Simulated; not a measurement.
**TaS2: elastic constants**

Aim: for TaS2, compute the elastic constants.

Method: DFT PBE+D3(BJ), scalar-relativistic, plane waves, PAW.

1 further run of the same task is left out (set aside as unsound or not needed).

**Experimental background.**

From “Superconducting Order from Disorder in 2H-TaSe2-xSx (0\leqx\leq2)”, 2016, arxiv:1608.06275, for a bulk crystal of TaS2: debye temperature 236 K.

How close the calculation comes is told below.

## Step 1: The starting structure

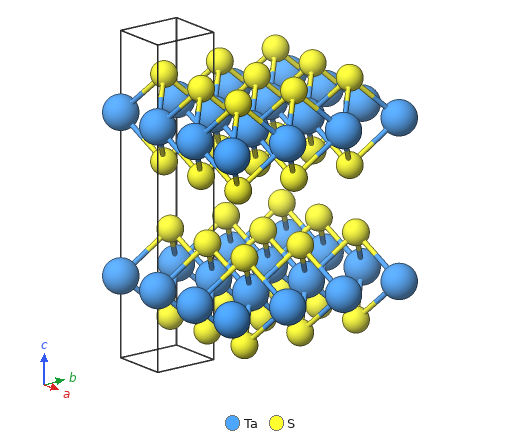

Start, viewed slightly off an axis; tantalum blue, sulfur yellow. 3×3×1 cells are drawn. Atoms on the faces are drawn again on the opposite ones.

As a file:

```
CELL_PARAMETERS angstrom
3.30457 0.00000 0.00000
-1.65229 2.86184 0.00000
0.00000 0.00000 11.74808
ATOMIC_POSITIONS crystal
Ta 0.00000 0.00000 0.25000
Ta 0.00000 0.00000 0.75000
S 0.33333 0.66667 0.11661
S 0.66667 0.33333 0.61661
S 0.33333 0.66667 0.38339
S 0.66667 0.33333 0.88339
```

It is the result of an earlier relaxation at this level (volume 18.52 Å³/atom; gap on the mesh: none (metal)).

## Step 2: Elastic constants, atoms relaxed

input.yaml reads:

```yaml
crystal:
  lattice:
    - [3.3045739539, 0.0, 0.0]
    - [-1.6522869769, 2.8618449928, 0.0]
    - [0.0, 0.0, 11.7480806452]
  atoms:
    - { symbol: Ta, position: [0.0, 0.0, 0.25] }
    - { symbol: Ta, position: [0.0, 0.0, 0.75] }
    - { symbol: S, position: [0.3333333333, 0.6666666667, 0.1166060946] }
    - { symbol: S, position: [0.6666666667, 0.3333333333, 0.6166060946] }
    - { symbol: S, position: [0.3333333333, 0.6666666667, 0.3833939054] }
    - { symbol: S, position: [0.6666666667, 0.3333333333, 0.8833939054] }
basis:
  ecutwfc: 240.0
kpoints:
  mp_grid: { grid: [12, 12, 4] }
hamiltonian:
  xc: pbe
  dispersion: d3bj
scf:
  occupations: { method: fermi_dirac, width: 0.15 }
output:
  forces: true
  stress: true
  eigenvalues: true
elastic:
  mode: relaxed_ion
  amplitude: 0.005
  stencil: two_point
```

Started as:

```
$ dft run input.yaml --threads 1 --pin off --max-ram 2560MiB --backend cpu --events-out ev --progress --plain --runs-dir out
```

Log:

```text
Warning: basis.ecutwfc = 240 eV is below the records' recommended 420 eV, and the density's cutoff is lower with it unless basis.ecutrho_ratio is high enough to keep the records' density cutoff: compare with a run at a higher cutoff
Warning: RAYON_NUM_THREADS=1 ignored (pool sized by the plan → 1); use --threads N
band count auto-derived: 33 (N_el = 50.0; filled up to band 25; 31 by the electrons, moments and atoms)
Engine: dft, x86_64-unknown-linux-gnu
Pseudopotentials: kind: paw
Pseudopotential: Ta, paw, valence charge 13, recommended cutoff 420 eV (normal), Ta.paw
Pseudopotential: S, paw, valence charge 6, recommended cutoff 420 eV (normal), S.paw
Functional definition: PBE
  parameter kappa = 0.804
  parameter beta = 0.06672455060314922
  exchange = pbe_x(kappa = kappa, mu = beta*pi^2/3)
  correlation = pbe_c(beta = beta)
Crystal: 6 atoms, lattice volume = 111.104 Å³
Basis set: ecut = 240 eV, 959 PW (Γ), exchange–correlation on 36×36×120 points (8 copies of the dense FFT grid, shifted against one another)
Bands: 33, of which v1, the nominal top of the filled ones, is band 25 counted from 1 (24 counted from 0)
Symmetry: 24 space group operations
Space group: P63/mmc (ITA 194), of the structure as read, at distance tolerance 4.8e-5 Å
k-points: 57 of 576
Non-local potential: Ta, projectors of the file, l = 0: 3, l = 1: 2, l = 2: 2, l = 3: 1
Non-local potential: S, projectors of the file, l = 0: 2, l = 1: 2, l = 2: 2
PAW form: soft (Blöchl's): semilocal exchange-correlation on the pseudo side does not see the compensation charge
PAW one-centre angular grid: Ta, 590 points (default); XC on 64 Gauss nodes
PAW one-centre angular grid: S, 110 points (default); XC on 64 Gauss nodes
Initial density: superposition of atomic densities (neutral atoms: chi_scale 0, normalization atom), corrected by the library's trained network
Initial wavefunctions: pseudopotential atomic-orbital guess
Functional: x = pbe(κ = 0.804, μ = 0.2195149727645171), c = pbe(β = 0.06672455060314922)
SCF iter   1: F=—  HF=-23480.807352 eV  |F-HF|=—  |Δ(HF+E_count)|=         —  Δρ=7.19e-3  dr2=1.83e-2  ethr=1.77e-3  ⟨swp⟩=5.5  Hψ=8312  notcnv=0
preconditioner: auto → Kerker (q_TF=auto, 2.388 Å⁻¹)  [metal: Δε(μ)=0.004 eV  Ē_g=8.705 eV  σ=0.150 eV  W_gap=0.01  n_scr=26 (ndim 8)  ℏωp=20.5 eV  f_vac=0.004  D(μ)=3.81/eV (n_scr^D=38)]
SCF iter   2: F=—  HF=-23480.811384 eV  |F-HF|=—  |Δ(HF+E_count)|=   4.03e-3  Δρ=3.91e-3  dr2=5.34e-3  ethr=3.67e-5  ⟨swp⟩=1.9  Hψ=3555  notcnv=0
SCF iter   3: F=—  HF=-23480.815183 eV  |F-HF|=—  |Δ(HF+E_count)|=   3.80e-3  Δρ=2.55e-4  dr2=1.18e-4  ethr=1.07e-5  ⟨swp⟩=2.0  Hψ=3311  notcnv=0
SCF iter   4: F=—  HF=-23480.815199 eV  |F-HF|=—  |Δ(HF+E_count)|=   1.64e-5  Δρ=8.71e-5  dr2=2.72e-5  ethr=2.37e-7  ⟨swp⟩=2.5  Hψ=2605  notcnv=0
SCF iter   5: F=—  HF=-23480.813847 eV  |F-HF|=—  |Δ(HF+E_count)|=   1.35e-3  Δρ=2.44e-5  dr2=3.17e-6  ethr=5.45e-8  ⟨swp⟩=2.2  Hψ=2631  notcnv=0
SCF iter   6: F=—  HF=-23480.813848 eV  |F-HF|=—  |Δ(HF+E_count)|=   4.28e-7  Δρ=8.08e-6  dr2=1.30e-7  ethr=6.34e-9  ⟨swp⟩=2.0  Hψ=2570  notcnv=0
SCF iter   7: F=—  HF=-23480.813848 eV  |F-HF|=—  |Δ(HF+E_count)|=   1.13e-7  Δρ=2.28e-6  dr2=8.31e-9  ethr=2.61e-10  ⟨swp⟩=2.0  Hψ=2779  notcnv=0
SCF iter   8: F=—  HF=-23480.813848 eV  |F-HF|=—  |Δ(HF+E_count)|=   1.06e-8  Δρ=6.22e-7  dr2=6.25e-10  ethr=1.66e-11  ⟨swp⟩=2.0  Hψ=2847  notcnv=0
SCF iter   9: F=—  HF=-23480.813848 eV  |F-HF|=—  |Δ(HF+E_count)|=  3.53e-10  Δρ=1.22e-7  dr2=1.85e-11  ethr=1.25e-12  ⟨swp⟩=2.0  Hψ=2789  notcnv=0
SCF iter  10: F=—  HF=-23480.813848 eV  |F-HF|=—  |Δ(HF+E_count)|=  2.55e-11  Δρ=3.11e-8  dr2=1.49e-12  ethr=3.70e-14 (applied; sched 1.00e-12)  ⟨swp⟩=2.0  Hψ=2791  notcnv=0  defer=1
SCF iter  11: F=-23480.813848 eV  HF=-23480.813848 eV  |F-HF|=3.64e-12  |Δ(HF+E_count)|=  7.28e-12  Δρ=7.00e-9  dr2=6.56e-14  ethr=1.00e-12  ⟨swp⟩=3.1  Hψ=6846  notcnv=0
SCF 1 converged in 11 iterations: F = -23480.813848 eV  dr2 = 6.56e-14
Crystal: 6 atoms, lattice volume = 110.548 Å³
Basis set: ecut = 240 eV, 935 PW (Γ), exchange–correlation on 36×36×120 points (8 copies of the dense FFT grid, shifted against one another)
Symmetry: 8 space group operations
k-points: 129 of 576
Initial density: handed on by an earlier stage of this run
Initial wavefunctions: pseudopotential atomic-orbital guess (no wavefunctions were taken with the density)
iter 1 solved again at ethr=4.93e-5 eV; its pass at ethr=3.10e-3 eV (dr2=2.46e-2 eV) is discarded
SCF iter   1: F=—  HF=-23480.823943 eV  |F-HF|=—  |Δ(HF+E_count)|=         —  Δρ=5.10e-3  dr2=2.51e-2  ethr=4.93e-5  ⟨swp⟩=1.0  Hψ=24193  notcnv=0
preconditioner: auto → Kerker (q_TF=auto, 2.390 Å⁻¹)  [metal: Δε(μ)=0.000 eV  Ē_g=8.736 eV  σ=0.150 eV  W_gap=0.00  n_scr=26 (ndim 8)  ℏωp=20.6 eV  f_vac=0.004  D(μ)=3.80/eV (n_scr^D=38)]
SCF iter   2: F=—  HF=-23480.815845 eV  |F-HF|=—  |Δ(HF+E_count)|=   8.10e-3  Δρ=2.76e-3  dr2=7.97e-3  ethr=4.93e-5  ⟨swp⟩=1.0  Hψ=4257  notcnv=0
SCF iter   3: F=—  HF=-23480.812364 eV  |F-HF|=—  |Δ(HF+E_count)|=   3.48e-3  Δρ=2.72e-4  dr2=8.76e-5  ethr=1.59e-5  ⟨swp⟩=2.0  Hψ=7485  notcnv=0
SCF iter   4: F=—  HF=-23480.810994 eV  |F-HF|=—  |Δ(HF+E_count)|=   1.37e-3  Δρ=6.42e-5  dr2=6.48e-6  ethr=1.75e-7  ⟨swp⟩=2.8  Hψ=7414  notcnv=0
SCF iter   5: F=—  HF=-23480.810999 eV  |F-HF|=—  |Δ(HF+E_count)|=   4.32e-6  Δρ=1.75e-5  dr2=4.91e-7  ethr=1.30e-8  ⟨swp⟩=2.4  Hψ=6923  notcnv=0
SCF iter   6: F=—  HF=-23480.810998 eV  |F-HF|=—  |Δ(HF+E_count)|=   8.85e-7  Δρ=4.10e-6  dr2=3.43e-8  ethr=9.81e-10  ⟨swp⟩=2.0  Hψ=6185  notcnv=0
SCF iter   7: F=—  HF=-23480.810998 eV  |F-HF|=—  |Δ(HF+E_count)|=   1.76e-8  Δρ=1.15e-6  dr2=3.45e-9  ethr=6.87e-11  ⟨swp⟩=2.0  Hψ=6245  notcnv=0
SCF iter   8: F=—  HF=-23480.810998 eV  |F-HF|=—  |Δ(HF+E_count)|=   2.08e-9  Δρ=2.97e-7  dr2=1.89e-10  ethr=6.89e-12  ⟨swp⟩=2.0  Hψ=6172  notcnv=0
SCF iter   9: F=—  HF=-23480.810998 eV  |F-HF|=—  |Δ(HF+E_count)|=  1.53e-10  Δρ=7.00e-8  dr2=7.23e-12  ethr=3.78e-13 (applied; sched 1.00e-12)  ⟨swp⟩=2.0  Hψ=6465  notcnv=0
SCF iter  10: F=—  HF=-23480.810998 eV  |F-HF|=—  |Δ(HF+E_count)|=  2.18e-11  Δρ=1.75e-8  dr2=4.32e-13  ethr=1.45e-14 (applied; sched 1.00e-12)  ⟨swp⟩=2.0  Hψ=6333  notcnv=0
SCF iter  11: F=-23480.810998 eV  HF=-23480.810998 eV  |F-HF|=1.46e-11  |Δ(HF+E_count)|=  1.46e-11  Δρ=3.78e-9  dr2=1.82e-14  ethr=1.00e-12  ⟨swp⟩=4.0  Hψ=13627  notcnv=0
SCF 2 converged in 11 iterations: F = -23480.810998 eV  dr2 = 1.82e-14
relax step   1: F+E_penalty+E_count = -23480.81099782 eV  Δ(F+E_penalty+E_count) = +0.000e0 eV  max|allowed force component| = 4.770e-2 eV/Å  Δτ_max = 0.0000 Å  (11 SCF iters, accepted)
[... from here on, the SCF cycles and remarks between the steps are left out ...]
relax step   2: F+E_penalty+E_count = -23480.81112493 eV  Δ(F+E_penalty+E_count) = -1.271e-4 eV  max|allowed force component| = 3.895e-2 eV/Å  Δτ_max = 0.0103 Å  (10 SCF iters, accepted)
relax step   3: F+E_penalty+E_count = -23480.81131161 eV  Δ(F+E_penalty+E_count) = -1.867e-4 eV  max|allowed force component| = 6.647e-3 eV/Å  Δτ_max = 0.0068 Å  (9 SCF iters, accepted)
relax step   4: F+E_penalty+E_count = -23480.81131584 eV  Δ(F+E_penalty+E_count) = -4.234e-6 eV  max|allowed force component| = 9.795e-4 eV/Å  Δτ_max = 0.0007 Å  (8 SCF iters, accepted)
relax step   5: F+E_penalty+E_count = -23480.81131673 eV  Δ(F+E_penalty+E_count) = -8.896e-7 eV  max|allowed force component| = 8.350e-5 eV/Å  Δτ_max = 0.0008 Å  (8 SCF iters, accepted)
relax step   6: F+E_penalty+E_count = -23480.81131678 eV  Δ(F+E_penalty+E_count) = -4.816e-8 eV  max|allowed force component| = 6.797e-5 eV/Å  Δτ_max = 0.0003 Å  (8 SCF iters, accepted)
relax step   7: F+E_penalty+E_count = -23480.81131678 eV  Δ(F+E_penalty+E_count) = -1.244e-9 eV  max|allowed force component| = 3.027e-6 eV/Å  Δτ_max = 0.0000 Å  (10 SCF iters, accepted)
relax step   1: F+E_penalty+E_count = -23480.81159861 eV  Δ(F+E_penalty+E_count) = +0.000e0 eV  max|allowed force component| = 4.654e-2 eV/Å  Δτ_max = 0.0000 Å  (11 SCF iters, accepted)
relax step   2: F+E_penalty+E_count = -23480.81190644 eV  Δ(F+E_penalty+E_count) = -3.078e-4 eV  max|allowed force component| = 1.079e-3 eV/Å  Δτ_max = 0.0053 Å  (10 SCF iters, accepted)
relax step   3: F+E_penalty+E_count = -23480.81190659 eV  Δ(F+E_penalty+E_count) = -1.571e-7 eV  max|allowed force component| = 1.341e-5 eV/Å  Δτ_max = 0.0001 Å  (8 SCF iters, accepted)
relax step   1: F+E_penalty+E_count = -23480.81056102 eV  Δ(F+E_penalty+E_count) = +0.000e0 eV  max|allowed force component| = 1.256e-1 eV/Å  Δτ_max = 0.0000 Å  (11 SCF iters, accepted)
relax step   2: F+E_penalty+E_count = -23480.81111350 eV  Δ(F+E_penalty+E_count) = -5.525e-4 eV  max|allowed force component| = 1.024e-1 eV/Å  Δτ_max = 0.0125 Å  (10 SCF iters, accepted)
relax step   3: F+E_penalty+E_count = -23480.81226983 eV  Δ(F+E_penalty+E_count) = -1.156e-3 eV  max|allowed force component| = 7.136e-4 eV/Å  Δτ_max = 0.0056 Å  (10 SCF iters, accepted)
relax step   4: F+E_penalty+E_count = -23480.81226989 eV  Δ(F+E_penalty+E_count) = -5.567e-8 eV  max|allowed force component| = 4.131e-6 eV/Å  Δτ_max = 0.0000 Å  (8 SCF iters, accepted)
relax step   1: F+E_penalty+E_count = -23480.81177408 eV  Δ(F+E_penalty+E_count) = +0.000e0 eV  max|allowed force component| = 1.241e-1 eV/Å  Δτ_max = 0.0000 Å  (11 SCF iters, accepted)
relax step   2: F+E_penalty+E_count = -23480.81348749 eV  Δ(F+E_penalty+E_count) = -1.713e-3 eV  max|allowed force component| = 1.908e-3 eV/Å  Δτ_max = 0.0068 Å  (10 SCF iters, accepted)
relax step   3: F+E_penalty+E_count = -23480.81348789 eV  Δ(F+E_penalty+E_count) = -4.014e-7 eV  max|allowed force component| = 1.357e-5 eV/Å  Δτ_max = 0.0001 Å  (9 SCF iters, accepted)
relax step   1: F+E_penalty+E_count = -23480.81354328 eV  Δ(F+E_penalty+E_count) = +0.000e0 eV  max|allowed force component| = 4.089e-2 eV/Å  Δτ_max = 0.0000 Å  (10 SCF iters, accepted)
relax step   2: F+E_penalty+E_count = -23480.81407360 eV  Δ(F+E_penalty+E_count) = -5.303e-4 eV  max|allowed force component| = 9.185e-3 eV/Å  Δτ_max = 0.0056 Å  (9 SCF iters, accepted)
relax step   3: F+E_penalty+E_count = -23480.81410199 eV  Δ(F+E_penalty+E_count) = -2.839e-5 eV  max|allowed force component| = 3.950e-4 eV/Å  Δτ_max = 0.0016 Å  (9 SCF iters, accepted)
relax step   4: F+E_penalty+E_count = -23480.81410193 eV  Δ(F+E_penalty+E_count) = +5.063e-8 eV  max|allowed force component| = 6.673e-4 eV/Å  Δτ_max = 0.0003 Å  (9 SCF iters, rejected (line search))
relax step   5: F+E_penalty+E_count = -23480.81410201 eV  Δ(F+E_penalty+E_count) = -2.555e-8 eV  max|allowed force component| = 1.104e-5 eV/Å  Δτ_max = 0.0001 Å  (9 SCF iters, accepted)
relax step   1: F+E_penalty+E_count = -23480.81354328 eV  Δ(F+E_penalty+E_count) = +0.000e0 eV  max|allowed force component| = 4.089e-2 eV/Å  Δτ_max = 0.0000 Å  (9 SCF iters, accepted)
relax step   2: F+E_penalty+E_count = -23480.81410137 eV  Δ(F+E_penalty+E_count) = -5.581e-4 eV  max|allowed force component| = 1.361e-3 eV/Å  Δτ_max = 0.0073 Å  (10 SCF iters, accepted)
relax step   3: F+E_penalty+E_count = -23480.81410182 eV  Δ(F+E_penalty+E_count) = -4.498e-7 eV  max|allowed force component| = 6.901e-4 eV/Å  Δτ_max = 0.0010 Å  (10 SCF iters, accepted)
relax step   4: F+E_penalty+E_count = -23480.81410201 eV  Δ(F+E_penalty+E_count) = -1.842e-7 eV  max|allowed force component| = 1.328e-4 eV/Å  Δτ_max = 0.0004 Å  (9 SCF iters, accepted)
relax step   5: F+E_penalty+E_count = -23480.81410201 eV  Δ(F+E_penalty+E_count) = -3.245e-9 eV  max|allowed force component| = 2.981e-5 eV/Å  Δτ_max = 0.0000 Å  (10 SCF iters, accepted)
iter 1 solved again at ethr=1.84e-10 eV; its pass at ethr=3.10e-3 eV (dr2=9.21e-8 eV) is discarded
SCF iter   1: F=—  HF=-23480.815459 eV  |F-HF|=—  |Δ(HF+E_count)|=         —  Δρ=8.95e-6  dr2=8.94e-8  ethr=1.84e-10  ⟨swp⟩=1.0  Hψ=21157  notcnv=0
SCF iter   2: F=—  HF=-23480.814102 eV  |F-HF|=—  |Δ(HF+E_count)|=   1.36e-3  Δρ=4.10e-6  dr2=1.85e-8  ethr=1.79e-10  ⟨swp⟩=2.9  Hψ=9948  notcnv=0
SCF iter   3: F=—  HF=-23480.814102 eV  |F-HF|=—  |Δ(HF+E_count)|=   1.67e-9  Δρ=2.81e-6  dr2=8.73e-9  ethr=3.70e-11  ⟨swp⟩=1.0  Hψ=5412  notcnv=0
SCF iter   4: F=—  HF=-23480.814102 eV  |F-HF|=—  |Δ(HF+E_count)|=   1.00e-9  Δρ=1.52e-6  dr2=2.55e-9  ethr=1.75e-11  ⟨swp⟩=1.0  Hψ=5412  notcnv=0
SCF iter   5: F=—  HF=-23480.814102 eV  |F-HF|=—  |Δ(HF+E_count)|=  8.00e-11  Δρ=1.34e-6  dr2=2.04e-9  ethr=5.10e-12  ⟨swp⟩=1.0  Hψ=5412  notcnv=0
SCF iter   6: F=—  HF=-23480.814102 eV  |F-HF|=—  |Δ(HF+E_count)|=  2.55e-11  Δρ=1.30e-6  dr2=1.89e-9  ethr=4.08e-12  ⟨swp⟩=1.0  Hψ=5412  notcnv=0
SCF iter   7: F=—  HF=-23480.814102 eV  |F-HF|=—  |Δ(HF+E_count)|=  2.73e-10  Δρ=3.22e-7  dr2=1.09e-10  ethr=3.79e-12  ⟨swp⟩=2.1  Hψ=6814  notcnv=0
SCF iter   8: F=—  HF=-23480.814102 eV  |F-HF|=—  |Δ(HF+E_count)|=  1.82e-11  Δρ=1.03e-7  dr2=1.03e-11  ethr=2.19e-13 (applied; sched 1.00e-12)  ⟨swp⟩=1.9  Hψ=6542  notcnv=0
SCF iter   9: F=—  HF=-23480.814102 eV  |F-HF|=—  |Δ(HF+E_count)|=    0.00e0  Δρ=5.33e-8  dr2=2.44e-12  ethr=2.06e-14 (applied; sched 1.00e-12)  ⟨swp⟩=1.1  Hψ=5437  notcnv=0
SCF iter  10: F=-23480.814102 eV  HF=-23480.814102 eV  |F-HF|=7.28e-12  |Δ(HF+E_count)|=  3.64e-12  Δρ=7.90e-9  dr2=8.03e-14  ethr=1.00e-12  ⟨swp⟩=2.6  Hψ=19463  notcnv=0
SCF 34 converged in 10 iterations: F = -23480.814102 eV  dr2 = 8.03e-14
SCF converged after 11 iterations
Free energy (F): -23480.813848 eV
Harris-Foulkes:  -23480.813848 eV  (|F-HF|=3.64e-12)
Internal energy: -23480.546195 eV  (E = F + TS)
E sigma→0 (E₀):  -23480.680021 eV
Entropy (-TS):   -0.267653 eV (-44.609 meV/atom)
Fermi energy:    10.402055 eV
--- Per-component energies (eV) ---
  E_band       = -347.208055
  E_kinetic    = 1160.200295
  E_local      = -2617.672173  (includes V_loc(G=0)·N_el)
  E_nonlocal   = 143.542893
  E_hartree    = 986.640192
  E_xc         = -826.694932
  E_vxc        = -759.916594  (∫ρ·V_xc dr)
  E_paw        = -19194.854278  (= ΣΔE_a)
  E_vpaw       = -246.645447  (= ΣTr[D̂ρ^β])
  E_aug_tail   = 0.002587  (compensation charges beyond the density's cutoff)
  E_ewald      = -3129.165234
  E_disp       = -2.545544  (pairwise vdW)
  E_smearing   = -0.267653  (= −TS)
  E_closure    = -0.000000  (closes the sum)
  Σ components = -23480.813848   (vs F -23480.813848, Δ=0.00e0)
--- Forces (eV/Å), atoms counted from 1 ---
  atom   1  Ta     0.00000000     0.00000000     0.00000000
  atom   2  Ta    -0.00000000    -0.00000000    -0.00000000
  atom   3  S     -0.00000000    -0.00000000    -0.00001138
  atom   4  S     -0.00000000     0.00000000    -0.00001138
  atom   5  S      0.00000000    -0.00000000     0.00001138
  atom   6  S     -0.00000000     0.00000000     0.00001138
  max |Σ_I F_I| component: 1.85e-17 eV/Å
--- Stress (GPa, compression-positive) ---
        0.001308       0.000000       0.000000
        0.000000       0.001308       0.000000
        0.000000       0.000000       0.006035
  P = ⅓ Tr σ = 0.0029 GPa (0.029 kbar)
--- Band table (eV; the first three rows and the last of 57) ---
  k-point 0: bands = ["-57.6886", "-57.6885", "-24.1750", "-24.1648", "-24.0278", "-24.0278", "-24.0277", "-24.0277", "-4.0300", "-3.6277", "-2.6292", "-1.9225", "3.8624", "5.4051", "7.5149", "7.8771", "7.8771", "7.9400", "7.9400", "9.0027", "9.0027", "9.0672", "9.0672", "10.3432", "10.8904", "12.0901", "13.4719", "13.4719", "13.5837", "13.5837", "13.7606", "13.7606", "13.7980"]
[... 3 lines left out ...]
--- Elastic constants: 3 strain directions × 2 members + reference (group order 24) ---
  dense FFT box of the reference and of every strained cell: 18×18×60
  strains applied: 11, 33, 23; error gains: componentwise 1.00 (the most a stress slope's error grows in a printed constant), spectral 1.41 (1 for all six strains in a standard setting)
  pairwise dispersion correction: d3bj (s6 = 1.0, s8 = 0.7875, a1 = 0.4289, a2_bohr = 4.4407), with the weights of each atom's references fixed at the reference crystal's, and the forces and stress that the weights' published response gives there kept as a pressure on the atom's counted neighbours (hamiltonian.dispersion)
  C = ∂σ_k/∂η_j (tension-positive GPa; Voigt order 11 22 33 23 13 12):
       202.291     61.890      9.589      0.000      0.000     -0.000
        61.890    202.291      9.589      0.000      0.000      0.000
         9.882      9.882     60.078      0.000      0.000     -0.000
        -0.000      0.000     -0.000     20.740     -0.000      0.000
         0.000     -0.000     -0.000     -0.000     20.740     -0.000
         0.000     -0.000      0.000     -0.000     -0.000     70.200
  reference stress σ⁰ (GPa):     -0.001     -0.001     -0.006     -0.000     -0.000     -0.000
  C* (energy form; C + prestress term) asymmetry max|C*_kj − C*_jk| = 2.888e-1 GPa — a small one proves nothing (zero by symmetry where the batch's group is 432, −43m or m−3m); a large one is finite-difference/SCF noise where every solve meets its electron count
  moduli (Voigt/Reuss/Hill, GPa): K = 69.71/45.40/57.56   G = 47.89/32.98/40.44   E = 98.29   ν = 0.215
  mechanically stable: yes (min eigenvalue of sym C = 20.74 GPa)
  strain η (Voigt 11):  stress-route row diagonal C_11 = 202.29 GPa, energy-path curvature d²(F+E_count+ΔE)/dδ²/Ω₀ = 196.57 GPa
         δ    σ_11 (GPa)             F (eV)   n_scf  n_hpsi   n_pw
    -5.000e-3      -1.0337      -23480.8113168      10   73960    950   relax 7 steps, max|allowed force component| 3.03e-6 eV/Å
     5.000e-3       0.9892      -23480.8119066      10   71698    960   relax 3 steps, max|allowed force component| 1.34e-5 eV/Å
  strain η (Voigt 33):  stress-route row diagonal C_33 = 60.08 GPa, energy-path curvature d²(F+E_count+ΔE)/dδ²/Ω₀ = 57.50 GPa
         δ    σ_33 (GPa)             F (eV)   n_scf  n_hpsi   n_pw
    -5.000e-3      -0.3108      -23480.8122699      10   32865    954   relax 4 steps, max|allowed force component| 4.13e-6 eV/Å
     5.000e-3       0.2900      -23480.8134879      11   32562    968   relax 3 steps, max|allowed force component| 1.36e-5 eV/Å
  strain η (Voigt 23):  stress-route row diagonal C_44 = 20.74 GPa, energy-path curvature d²(F+E_count+ΔE)/dδ²/Ω₀ = 18.98 GPa
         δ    σ_23 (GPa)             F (eV)   n_scf  n_hpsi   n_pw
    -5.000e-3      -0.1037      -23480.8141020      10   93833    955   relax 5 steps, max|allowed force component| 1.10e-5 eV/Å
     5.000e-3       0.1037      -23480.8141020      10   93761    955   relax 5 steps, max|allowed force component| 2.98e-5 eV/Å
```

Wall time 12 min (1 thread of AMD EPYC (Zen 3), shared host); peak memory 0.54 GiB.

What follows for a polycrystal (Hill averages; density 7.325 g/cm³):

| quantity | value |
| --- | --- |
| bulk modulus B | 57.6 GPa |
| shear modulus G | 40.4 GPa |
| B/G | 1.42 |
| universal anisotropy index | 2.79 |
| sound speeds v_l, v_t | 3901, 2349 m/s |
| Debye temperature Θ | 292 K |

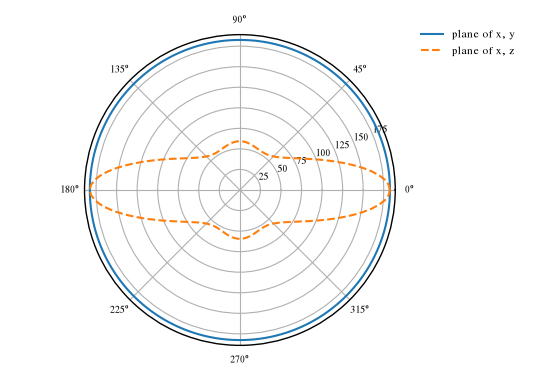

Young's modulus (GPa, as the radius) by direction in planes through the Cartesian axes; the angle runs from the first direction named to the second, and planes that repeat another are left out.

## Step 3: Outcome

| quantity | value |
| --- | --- |
| C11, C12, C44 (relaxed-ion) | 202, 62, 21 GPa |
| C33, C13, C66 (relaxed-ion) | 60, 10, 70 GPa |
| B, G, E (Hill) (relaxed-ion) | 58, 40, 98 GPa |
| Poisson ratio (relaxed-ion) | 0.22 |
| Debye temperature | 292 K |

What this shows: It is stable against strain: the least eigenvalue of C is 21 GPa. B/G = 1.42 lies under 1.75, which by Pugh's rule of thumb suggests brittle behaviour; Young's modulus ranges from about 54 to 183 GPa with direction. A measured Debye temperature of TaS2 is 236 K (quoted in “Superconducting Order from Disorder in 2H-TaSe2-xSx (0\leqx\leq2)”, 2016, arxiv:1608.06275); the calculated 292 K misses it by +23.9 %. Spin-orbit coupling is left out for Ta. In some runs cutoff or mesh lie under the advised values, so their numbers carry a basis error.
